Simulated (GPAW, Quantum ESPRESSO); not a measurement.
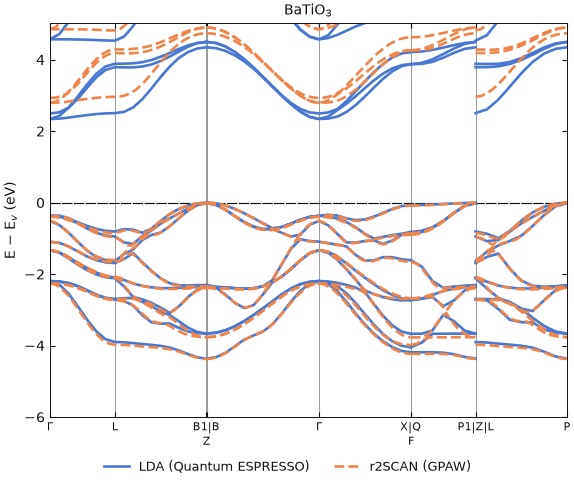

Band structures of BaTiO$_{3}$, space group R3m (No. 160), 5 atoms in the primitive cell (a = 5.655 Å, c = 6.955 Å (hexagonal axes)), by two methods on the same cell. Each is counted from its own valence-band top.

> What changes from one method to the other?

LDA (Quantum ESPRESSO) gives a gap of 2.34 eV along the path and r2SCAN (GPAW) gives a gap of 2.79 eV along the path.

Settings. LDA (Quantum ESPRESSO): GBRV 1.5 LDA, no spin polarisation, no spin-orbit coupling, 7×7×7 k mesh, 612 eV cutoff, Fermi-Dirac smearing of 0.05 eV (Quantum ESPRESSO 7.5). r2SCAN (GPAW): GPAW PAW data sets (gpaw-data 1.2.1), no spin polarisation, no spin-orbit coupling, 5×5×5 k mesh, 800 eV cutoff, Fermi-Dirac smearing of 0.05 eV (GPAW 26.7.0).

In reduced coordinates of the cell that was run, L is (0.5, 0, 0), B1 is (0.5, 0.497, −0.497), B is (0.503, 0.5, 0.497), Z is (0.5, 0.5, 0.5), X is (0.499, 0, −0.499), Q is (0.501, 0.499, 0), F is (0.5, 0.5, 0), P1 is (0.501, 0.501, 0.497) and P is (0.503, 0.499, 0.499). The two runs differ in program as well. The cell is at −5 GPa in LDA (Quantum ESPRESSO) and 3 GPa in r2SCAN (GPAW). LDA, GGA and most meta-GGA functionals understate gaps. r2SCAN (GPAW): the PAW data sets were made with another functional.

Wall-clock times with 5 atoms in the input: LDA band structure in Quantum ESPRESSO, 57 s on 2 MPI ranks of Arm Neoverse V2. The hosts were shared, so the times are rough.
